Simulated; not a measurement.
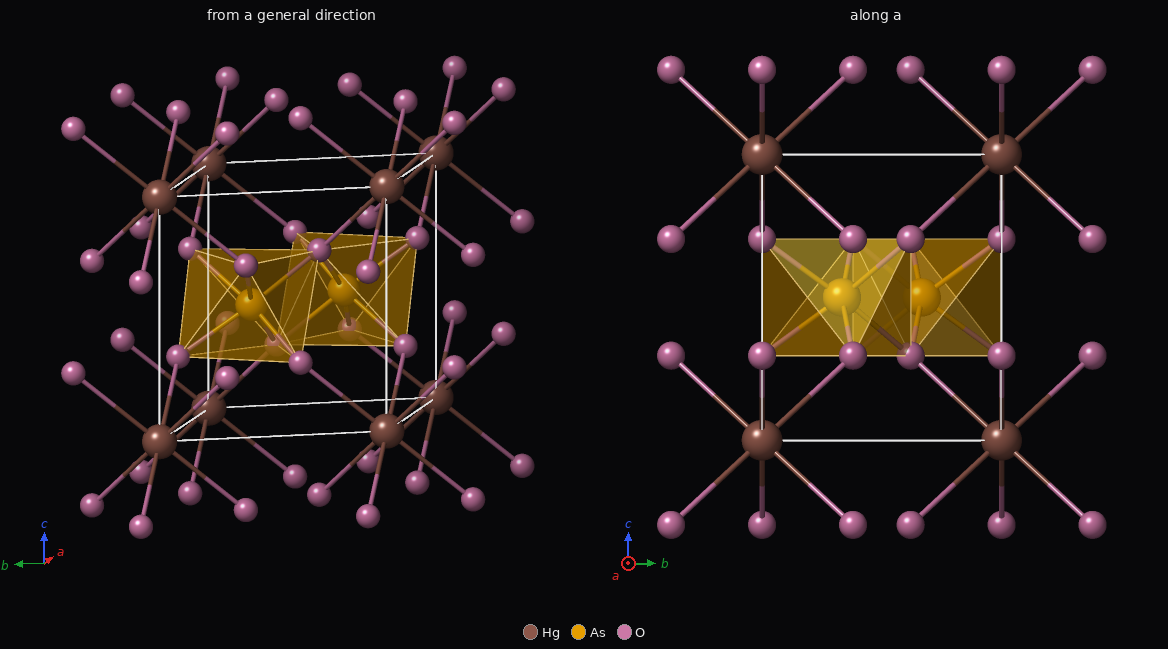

The figure gives a polyhedral picture of the atoms, viewed from a general direction and along the a axis. The edges of the conventional unit cell are marked. A few atoms beyond the faces are included.

Cell constants: a = 4.944 Å, b = 4.944 Å, c = 5.109 Å, α = 90.00°, β = 90.00°, γ = 120.00°.

The composition is HgAs$_{2}$O$_{6}$.

### Space group?

P-31m (No. 162), with Hg on 1a, As on 2d and O on 6k.

### How many neighbours does Hg have, and of what kind?

Six O in a distorted octahedral arrangement at about 2.4 Å.

### What are the neighbours of O?

Two As and one Hg (about 1.9 Å to As, 2.4 Å to Hg).

### Does the bonding give isolated units, chains, sheets or a framework?

The bonds build a three-dimensional framework.

### Name the polyhedra and say how they connect.

The polyhedra are AsO6 octahedra; they share edges.

Origin of the cell: a measured structure from the Crystallography Open Database, scaled to 100.3 % of the listed volume. This is the structure after a relaxation with DFT, PAW plane waves, PBE.

The run behind this (9 atoms in its input) took 80 s of wall time on 2 threads of Arm Neoverse V1. Command: `dft run input.yaml --threads 2 --pin off --max-ram 3584MiB --backend cpu --events-out ev --progress --plain --runs-dir out`. The host was shared, so the time is rough. The program was a development build.
